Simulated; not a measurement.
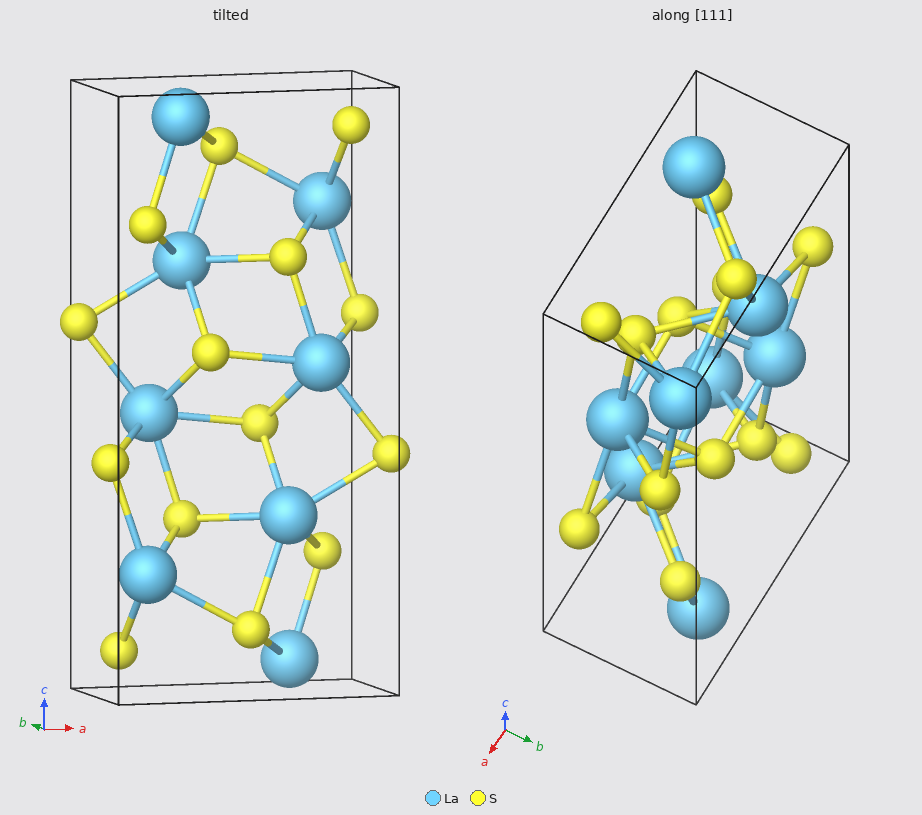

Drawn in the ball-and-stick manner and seen slightly off an axis and along [111]. The lines enclose the conventional unit cell; boundary atoms appear with their images.

Caption:

The structure is one of La2S3. Space group Pnma (No. 62), lattice primitive orthorhombic. In the cell are 8 La, 12 S, which makes 4 formula units. S is linked to five La. La takes two kinds of site: 4c with eight S; 4c with seven S. The bonds build a three-dimensional framework.

The initial geometry was a structure as deposited in the Crystallography Open Database. The atoms were relaxed in a fixed cell with the program, DFT, r2SCAN, plane-wave PAW, scalar-relativistic.

Time and hardware: the run behind this (20 atoms in its input) needed 81 s on 4 threads (processor not recorded). The program was a development build.
